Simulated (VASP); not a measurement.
# Run report: Si, optical-spectrum calculation (part 2 of 3)

Continued. System: Si (6 atoms in the cell). Method: Kohn-Sham DFT of a periodic cell, PBEsol with D3, VASP PAW PBE potentials, recommended, no spin polarisation (VASP 6.6.1); cutoff 520 eV, 6×6×6 k-mesh, Gaussian smearing of 0.05 eV. The structure derives from a Materials Project entry.

Geometry of the input (Å; fractional positions):
```
-3.3361  3.3361  3.3361
3.3361  -3.3361  3.3361
3.3361  3.3361  -3.3361
Si 0.5000  0.7500  0.2500
Si 0.2500  0.7500  0.5000
Si 0.2500  0.5000  0.7500
Si 0.5000  0.2500  0.7500
Si 0.7500  0.5000  0.2500
Si 0.7500  0.2500  0.5000
```

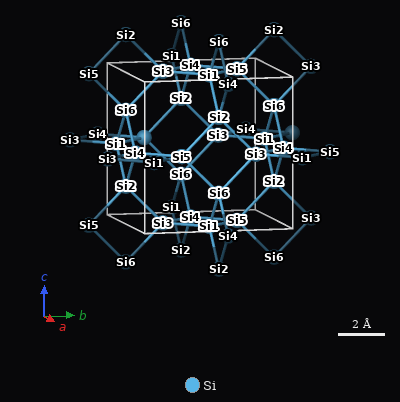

Fig. 1: The structure as given in the input (ball-and-stick view of the cell 2 times as large as that of the calculation, set on its symmetry axes, seen slightly off an axis; neighbours outside the cell are drawn fainter; atoms are numbered from 1 in the order of the input).

Parts of OUTCAR, continued:
```
  FORCE on cell =-STRESS in cart. coord.  units (eV):
  Direction    XX          YY          ZZ          XY          YZ          ZX
  --------------------------------------------------------------------------------------
  -------------------------------------------------------------------------------------
  Total       0.22224     0.22224     0.22224    -0.00000    -0.00000     0.00000
  in kB       2.39748     2.39748     2.39748    -0.00000    -0.00000     0.00000
  external pressure =        2.40 kB  Pullay stress =        0.00 kB

 VOLUME and BASIS-vectors are now :
 -----------------------------------------------------------------------------
  energy-cutoff  :      520.00
  volume of cell :      148.52
      direct lattice vectors                 reciprocal lattice vectors
    -3.336083190  3.336083190  3.336083190     0.000000000  0.149876358  0.149876358
     3.336083190 -3.336083190  3.336083190     0.149876358  0.000000000  0.149876358
     3.336083190  3.336083190 -3.336083190     0.149876358  0.149876358  0.000000000

 POSITION                                       TOTAL-FORCE (eV/Angst)
 -----------------------------------------------------------------------------------
      1.66804      0.00000      3.33608         0.000000     -0.000000      0.000000
      3.33608      0.00000      1.66804        -0.000000      0.000000     -0.000000
      3.33608      1.66804      0.00000         0.000000     -0.000000      0.000000
      1.66804      3.33608      0.00000         0.000000      0.000000     -0.000000
      0.00000      1.66804      3.33608         0.000000     -0.000000      0.000000
      0.00000      3.33608      1.66804        -0.000000     -0.000000     -0.000000
 -----------------------------------------------------------------------------------
    total drift:                               -0.000000     -0.000000      0.000000

  FREE ENERGIE OF THE ION-ELECTRON SYSTEM (eV)
  ---------------------------------------------------
  free  energy   TOTEN  =       -33.5221333215 eV

  energy  without entropy=      -33.5211789156  energy(sigma->0) =      -33.52165612

 electrical conductivity sigma (Mega S m-1) (frequency dependency in vasprun.xml)
  --------------------------------------------------------------------------------------
       0.000      -0.000       0.000
      -0.000       0.000      -0.000
       0.000      -0.000       0.000

  frequency dependent IMAGINARY DIELECTRIC FUNCTION (independent particle, no local field effects) density-density
     E(ev)      X         Y         Z        XY        YZ        ZX
  --------------------------------------------------------------------------------------------------------------
     0.00000     0.00000     0.00000     0.00000     0.00000     0.00000     0.00000
     0.30074     0.05639     0.05639     0.05639    -0.00000    -0.00000    -0.00000
     0.60147     0.10955     0.10955     0.10955    -0.00000     0.00000    -0.00000
     0.90221     0.10546     0.10546     0.10546    -0.00000     0.00000    -0.00000
     1.20294     0.23674     0.23674     0.23674    -0.00000     0.00000    -0.00000
     1.50368     0.63665     0.63665     0.63665    -0.00000    -0.00000     0.00000
     1.80442     0.61998     0.61998     0.61998    -0.00000     0.00000    -0.00000
     2.10515     5.95911     5.95911     5.95911    -0.00000     0.00000    -0.00000
     2.40589     8.76668     8.76668     8.76668     0.00000     0.00000    -0.00000
     2.70662    11.62620    11.62620    11.62620     0.00000     0.00000    -0.00000
     3.00736     9.38970     9.38970     9.38970    -0.00000    -0.00000    -0.00000
     3.30810    15.86081    15.86081    15.86081    -0.00000     0.00000    -0.00000
     3.60883    20.54353    20.54353    20.54353    -0.00000     0.00000    -0.00000
     3.90957    17.06301    17.06301    17.06301    -0.00000     0.00000     0.00000
     4.21030    29.97391    29.97391    29.97391     0.00000    -0.00000     0.00000
     4.51104    16.67856    16.67856    16.67856     0.00000     0.00000    -0.00000
     4.81178    10.05986    10.05986    10.05986     0.00000    -0.00000     0.00000
     5.11251     7.45665     7.45665     7.45665    -0.00000    -0.00000     0.00000
     5.41325    10.44108    10.44108    10.44108     0.00000     0.00000     0.00000
     5.71399     7.48063     7.48063     7.48063     0.00000     0.00000    -0.00000
     6.01472     8.10896     8.10896     8.10896    -0.00000    -0.00000     0.00000
     6.31546     4.23315     4.23315     4.23315    -0.00000    -0.00000     0.00000
     6.61619     3.28990     3.28990     3.28990     0.00000     0.00000    -0.00000
     6.91693     4.02463     4.02463     4.02463     0.00000    -0.00000     0.00000
     7.21767     2.61667     2.61667     2.61667     0.00000    -0.00000     0.00000
     7.51840     2.20312     2.20312     2.20312     0.00000     0.00000     0.00000
     7.81914     1.76374     1.76374     1.76374    -0.00000    -0.00000    -0.00000
     8.11987     1.39235     1.39235     1.39235     0.00000     0.00000     0.00000
     8.42061     1.17961     1.17961     1.17961    -0.00000    -0.00000    -0.00000
     8.72135     1.08865     1.08865     1.08865     0.00000    -0.00000    -0.00000
     9.02208     1.03737     1.03737     1.03737     0.00000    -0.00000    -0.00000
     9.32282     0.67765     0.67765     0.67765     0.00000    -0.00000     0.00000
     9.62355     0.52191     0.52191     0.52191     0.00000    -0.00000     0.00000
     9.92429     0.40850     0.40850     0.40850    -0.00000     0.00000    -0.00000
    10.22503     0.36816     0.36816     0.36816    -0.00000    -0.00000    -0.00000
    10.52576     0.33404     0.33404     0.33404     0.00000    -0.00000     0.00000
    10.82650     0.52008     0.52008     0.52008    -0.00000    -0.00000    -0.00000
    11.12723     0.42507     0.42507     0.42507     0.00000     0.00000     0.00000
    11.42797     0.60526     0.60526     0.60526     0.00000     0.00000    -0.00000
    11.72871     0.47758     0.47758     0.47758     0.00000     0.00000     0.00000
    12.02944     0.47868     0.47868     0.47868     0.00000    -0.00000     0.00000
    12.33018     0.43699     0.43699     0.43699     0.00000     0.00000    -0.00000
    12.63091     0.26217     0.26217     0.26217    -0.00000     0.00000    -0.00000
    12.93165     0.35592     0.35592     0.35592    -0.00000    -0.00000     0.00000
    13.23239     0.25791     0.25791     0.25791    -0.00000     0.00000     0.00000
    13.53312     0.31101     0.31101     0.31101     0.00000     0.00000    -0.00000
    13.83386     0.18748     0.18748     0.18748     0.00000     0.00000     0.00000
    14.13460     0.14781     0.14781     0.14781    -0.00000     0.00000     0.00000
    14.43533     0.13015     0.13015     0.13015    -0.00000     0.00000    -0.00000
    14.73607     0.14206     0.14206     0.14206    -0.00000    -0.00000     0.00000
    15.03680     0.11269     0.11269     0.11269    -0.00000     0.00000    -0.00000
    15.33754     0.11103     0.11103     0.11103    -0.00000    -0.00000     0.00000
    15.63828     0.11830     0.11830     0.11830    -0.00000    -0.00000    -0.00000
    15.93901     0.04239     0.04239     0.04239     0.00000     0.00000     0.00000
    16.23975     0.03907     0.03907     0.03907    -0.00000     0.00000    -0.00000
    16.54048     0.04402     0.04402     0.04402    -0.00000     0.00000     0.00000
    16.84122     0.03348     0.03348     0.03348     0.00000     0.00000    -0.00000
    17.14196     0.03631     0.03631     0.03631    -0.00000     0.00000     0.00000
    17.44269     0.02871     0.02871     0.02871    -0.00000    -0.00000     0.00000
    17.74343     0.02532     0.02532     0.02532     0.00000     0.00000    -0.00000
    18.04416     0.03524     0.03524     0.03524     0.00000     0.00000     0.00000
    18.34490     0.02719     0.02719     0.02719     0.00000    -0.00000     0.00000
    18.64564     0.02410     0.02410     0.02410    -0.00000     0.00000    -0.00000
    18.94637     0.01075     0.01075     0.01075    -0.00000     0.00000    -0.00000
    19.24711     0.01122     0.01122     0.01122    -0.00000    -0.00000     0.00000
    19.54784     0.00691     0.00691     0.00691     0.00000     0.00000    -0.00000
    19.84858     0.00912     0.00912     0.00912     0.00000     0.00000    -0.00000
    20.14932     0.00677     0.00677     0.00677     0.00000    -0.00000    -0.00000
    20.45005     0.00600     0.00600     0.00600    -0.00000    -0.00000    -0.00000
    20.75079     0.00571     0.00571     0.00571    -0.00000    -0.00000     0.00000
    21.05152     0.00489     0.00489     0.00489     0.00000    -0.00000    -0.00000
    21.35226     0.00379     0.00379     0.00379     0.00000    -0.00000     0.00000
    21.65300     0.00333     0.00333     0.00333    -0.00000    -0.00000    -0.00000
    21.95373     0.00372     0.00372     0.00372     0.00000    -0.00000    -0.00000
    22.25447     0.00376     0.00376     0.00376    -0.00000    -0.00000    -0.00000
    22.55520     0.00281     0.00281     0.00281     0.00000    -0.00000    -0.00000
    22.85594     0.00267     0.00267     0.00267     0.00000    -0.00000    -0.00000
    23.15668     0.00209     0.00209     0.00209     0.00000    -0.00000    -0.00000
    23.45741     0.00194     0.00194     0.00194    -0.00000    -0.00000    -0.00000
    23.75815     0.00173     0.00173     0.00173    -0.00000    -0.00000    -0.00000
    24.05889     0.00177     0.00177     0.00177     0.00000    -0.00000    -0.00000
    24.35962     0.00158     0.00158     0.00158     0.00000    -0.00000    -0.00000
    24.66036     0.00151     0.00151     0.00151     0.00000    -0.00000    -0.00000
    24.96109     0.00144     0.00144     0.00144     0.00000    -0.00000    -0.00000
    25.26183     0.00138     0.00138     0.00138     0.00000    -0.00000    -0.00000
    25.56257     0.00133     0.00133     0.00133     0.00000    -0.00000    -0.00000
    25.86330     0.00128     0.00128     0.00128     0.00000    -0.00000    -0.00000
    26.16404     0.00123     0.00123     0.00123     0.00000    -0.00000    -0.00000
    26.46477     0.00118     0.00118     0.00118     0.00000    -0.00000    -0.00000
    26.76551     0.00114     0.00114     0.00114     0.00000    -0.00000    -0.00000
    27.06625     0.00110     0.00110     0.00110     0.00000    -0.00000    -0.00000
    27.36698     0.00106     0.00106     0.00106     0.00000    -0.00000    -0.00000
    27.66772     0.00102     0.00102     0.00102     0.00000    -0.00000    -0.00000
    27.96845     0.00099     0.00099     0.00099     0.00000    -0.00000    -0.00000
    28.26919     0.00095     0.00095     0.00095     0.00000    -0.00000    -0.00000
    28.56993     0.00092     0.00092     0.00092     0.00000    -0.00000    -0.00000
    28.87066     0.00089     0.00089     0.00089     0.00000    -0.00000    -0.00000
    29.17140     0.00086     0.00086     0.00086     0.00000    -0.00000    -0.00000
    29.47213     0.00083     0.00083     0.00083     0.00000    -0.00000    -0.00000
    29.77287     0.00080     0.00080     0.00080     0.00000    -0.00000    -0.00000

  frequency dependent      REAL DIELECTRIC FUNCTION (independent particle, no local field effects) density-density
     E(ev)        X           Y           Z          XY          YZ          ZX
  --------------------------------------------------------------------------------------------------------------
     0.00000    11.39142    11.39142    11.39142    -0.00000     0.00000    -0.00000
     0.30074    11.48507    11.48507    11.48507    -0.00000     0.00000    -0.00000
     0.60147    11.66059    11.66059    11.66059    -0.00000     0.00000    -0.00000
     0.90221    12.14842    12.14842    12.14842    -0.00000     0.00000    -0.00000
     1.20294    12.92772    12.92772    12.92772    -0.00000     0.00000    -0.00000
     1.50368    13.93410    13.93410    13.93410    -0.00000     0.00000    -0.00000
     1.80442    16.09637    16.09637    16.09637    -0.00000     0.00000    -0.00000
     2.10515    21.49541    21.49541    21.49541    -0.00000     0.00000    -0.00000
     2.40589    13.74928    13.74928    13.74928    -0.00000     0.00000    -0.00000
     2.70662    16.49111    16.49111    16.49111    -0.00000    -0.00000    -0.00000
     3.00736    17.91912    17.91912    17.91912    -0.00000    -0.00000     0.00000
     3.30810    12.24778    12.24778    12.24778     0.00000     0.00000     0.00000
     3.60883    10.83210    10.83210    10.83210     0.00000    -0.00000     0.00000
     3.90957     7.48284     7.48284     7.48284     0.00000     0.00000     0.00000
     4.21030     5.82491     5.82491     5.82491     0.00000     0.00000     0.00000
     4.51104    -8.23689    -8.23689    -8.23689     0.00000     0.00000    -0.00000
     4.81178   -10.37023   -10.37023   -10.37023    -0.00000    -0.00000     0.00000
     5.11251    -5.22215    -5.22215    -5.22215     0.00000    -0.00000    -0.00000
     5.41325    -8.39483    -8.39483    -8.39483    -0.00000    -0.00000    -0.00000
     5.71399    -5.11393    -5.11393    -5.11393     0.00000    -0.00000    -0.00000
     6.01472    -6.62833    -6.62833    -6.62833     0.00000    -0.00000     0.00000
     6.31546    -5.54584    -5.54584    -5.54584     0.00000     0.00000    -0.00000
     6.61619    -3.68868    -3.68868    -3.68868     0.00000    -0.00000     0.00000
     6.91693    -5.06010    -5.06010    -5.06010     0.00000    -0.00000     0.00000
     7.21767    -4.35547    -4.35547    -4.35547    -0.00000    -0.00000    -0.00000
     7.51840    -3.41551    -3.41551    -3.41551    -0.00000    -0.00000    -0.00000
     7.81914    -3.83546    -3.83546    -3.83546     0.00000     0.00000     0.00000
     8.11987    -3.21611    -3.21611    -3.21611     0.00000    -0.00000     0.00000
     8.42061    -2.95671    -2.95671    -2.95671     0.00000     0.00000     0.00000
     8.72135    -2.33720    -2.33720    -2.33720    -0.00000    -0.00000     0.00000
     9.02208    -1.85385    -1.85385    -1.85385     0.00000    -0.00000     0.00000
     9.32282    -2.19208    -2.19208    -2.19208     0.00000    -0.00000     0.00000
     9.62355    -1.69857    -1.69857    -1.69857    -0.00000     0.00000    -0.00000
     9.92429    -1.36146    -1.36146    -1.36146     0.00000    -0.00000     0.00000
    10.22503    -1.31158    -1.31158    -1.31158     0.00000    -0.00000    -0.00000
    10.52576    -1.00402    -1.00402    -1.00402     0.00000    -0.00000    -0.00000
    10.82650    -0.84211    -0.84211    -0.84211     0.00000    -0.00000     0.00000
    11.12723    -0.66959    -0.66959    -0.66959     0.00000    -0.00000    -0.00000
    11.42797    -0.62168    -0.62168    -0.62168     0.00000    -0.00000     0.00000
    11.72871    -0.56566    -0.56566    -0.56566     0.00000    -0.00000     0.00000
    12.02944    -0.57068    -0.57068    -0.57068     0.00000    -0.00000    -0.00000
    12.33018    -0.64351    -0.64351    -0.64351    -0.00000    -0.00000    -0.00000
    12.63091    -0.44343    -0.44343    -0.44343    -0.00000    -0.00000    -0.00000
    12.93165    -0.44465    -0.44465    -0.44465     0.00000    -0.00000     0.00000
    13.23239    -0.41334    -0.41334    -0.41334     0.00000     0.00000    -0.00000
    13.53312    -0.34019    -0.34019    -0.34019     0.00000     0.00000    -0.00000
    13.83386    -0.33682    -0.33682    -0.33682    -0.00000    -0.00000    -0.00000
    14.13460    -0.23036    -0.23036    -0.23036     0.00000    -0.00000    -0.00000
    14.43533    -0.18465    -0.18465    -0.18465    -0.00000    -0.00000     0.00000
    14.73607    -0.10381    -0.10381    -0.10381    -0.00000    -0.00000    -0.00000
    15.03680    -0.06086    -0.06086    -0.06086     0.00000    -0.00000    -0.00000
    15.33754    -0.02169    -0.02169    -0.02169     0.00000    -0.00000    -0.00000
    15.63828     0.00657     0.00657     0.00657     0.00000    -0.00000    -0.00000
    15.93901     0.05478     0.05478     0.05478     0.00000    -0.00000    -0.00000
    16.23975     0.10736     0.10736     0.10736     0.00000    -0.00000    -0.00000
    16.54048     0.14377     0.14377     0.14377     0.00000    -0.00000     0.00000
    16.84122     0.19303     0.19303     0.19303     0.00000    -0.00000    -0.00000
    17.14196     0.21371     0.21371     0.21371     0.00000    -0.00000    -0.00000
    17.44269     0.24637     0.24637     0.24637     0.00000    -0.00000    -0.00000
    17.74343     0.29126     0.29126     0.29126     0.00000    -0.00000    -0.00000
    18.04416     0.30757     0.30757     0.30757     0.00000    -0.00000     0.00000
    18.34490     0.32526     0.32526     0.32526     0.00000    -0.00000    -0.00000
    18.64564     0.35556     0.35556     0.35556     0.00000    -0.00000     0.00000
    18.94637     0.37950     0.37950     0.37950     0.00000    -0.00000    -0.00000
    19.24711     0.40292     0.40292     0.40292     0.00000    -0.00000    -0.00000
    19.54784     0.42485     0.42485     0.42485     0.00000    -0.00000    -0.00000
    19.84858     0.44677     0.44677     0.44677     0.00000    -0.00000    -0.00000
    20.14932     0.46157     0.46157     0.46157     0.00000    -0.00000     0.00000
    20.45005     0.48251     0.48251     0.48251     0.00000    -0.00000     0.00000
    20.75079     0.50067     0.50067     0.50067     0.00000    -0.00000     0.00000
    21.05152     0.51436     0.51436     0.51436     0.00000    -0.00000     0.00000
    21.35226     0.53084     0.53084     0.53084     0.00000    -0.00000     0.00000
    21.65300     0.54575     0.54575     0.54575     0.00000    -0.00000    -0.00000
    21.95373     0.55973     0.55973     0.55973     0.00000    -0.00000     0.00000
    22.25447     0.57326     0.57326     0.57326     0.00000    -0.00000     0.00000
    22.55520     0.58507     0.58507     0.58507     0.00000    -0.00000     0.00000
    22.85594     0.59720     0.59720     0.59720     0.00000    -0.00000     0.00000
    23.15668     0.60896     0.60896     0.60896     0.00000    -0.00000     0.00000
    23.45741     0.61966     0.61966     0.61966     0.00000    -0.00000     0.00000
    23.75815     0.63042     0.63042     0.63042     0.00000    -0.00000     0.00000
    24.05889     0.64051     0.64051     0.64051     0.00000    -0.00000     0.00000
    24.35962     0.65016     0.65016     0.65016     0.00000    -0.00000     0.00000
    24.66036     0.65942     0.65942     0.65942     0.00000    -0.00000     0.00000
    24.96109     0.66828     0.66828     0.66828     0.00000    -0.00000     0.00000
    25.26183     0.67678     0.67678     0.67678     0.00000    -0.00000     0.00000
    25.56257     0.68493     0.68493     0.68493     0.00000    -0.00000     0.00000
    25.86330     0.69277     0.69277     0.69277     0.00000    -0.00000     0.00000
    26.16404     0.70031     0.70031     0.70031     0.00000    -0.00000     0.00000
    26.46477     0.70756     0.70756     0.70756     0.00000    -0.00000     0.00000
    26.76551     0.71454     0.71454     0.71454     0.00000    -0.00000     0.00000
    27.06625     0.72126     0.72126     0.72126     0.00000    -0.00000     0.00000
    27.36698     0.72774     0.72774     0.72774     0.00000    -0.00000     0.00000
    27.66772     0.73399     0.73399     0.73399     0.00000    -0.00000     0.00000
    27.96845     0.74002     0.74002     0.74002     0.00000    -0.00000     0.00000
    28.26919     0.74585     0.74585     0.74585     0.00000    -0.00000     0.00000
```

Time and hardware: the VASP run behind this (6 atoms in its input) took 64 s on one MPI rank of Intel Xeon Platinum 8488C (Sapphire Rapids). Command: `mpirun -np 1 vasp_std > vasp.out`. The host was shared with other jobs.
